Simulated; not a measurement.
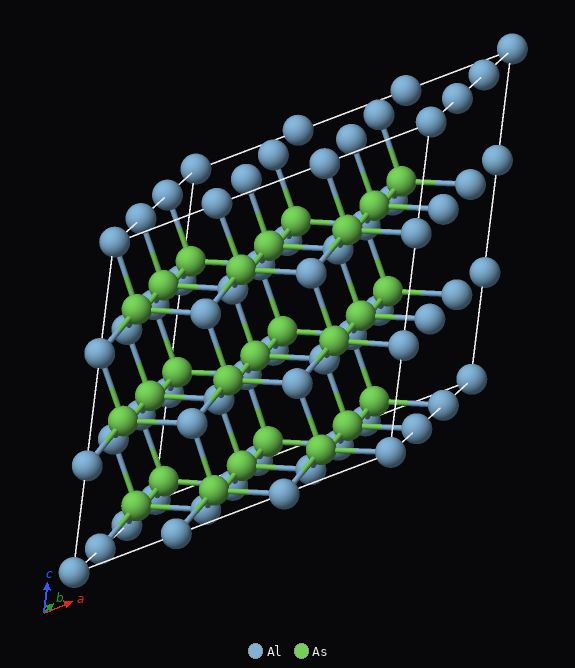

The image is a ball-and-stick drawing of a crystal, viewed slightly off an axis. One simulation cell is framed, with atoms on its boundary repeated.

Cell dimensions are a = 12.008 Å, b = 12.008 Å, c = 12.008 Å, α = 60.00°, β = 60.00°, γ = 60.00°.

The composition is Al$_{27}$As$_{26}$.

Question: Which Bravais lattice does it have?

Answer: Face-centred cubic.

Question: What is As bonded to?

Answer: Each As has four Al in a tetrahedral arrangement at about 2.4 Å.

Question: Does the bonding give isolated units, chains, sheets or a framework?

Answer: The bonds build a three-dimensional framework.

The structure comes from a structure as deposited in the Crystallography Open Database, repeated into a supercell with a point defect put in. The atoms were relaxed in a fixed cell with DFT, PBE, plane-wave PAW, scalar-relativistic.

Run time: the run behind this (53 atoms in its input) took 3.4 min (wall time) on 4 threads of Arm Neoverse V1, with a peak memory of 6.8 GiB. The host was shared, and the program was a development build.
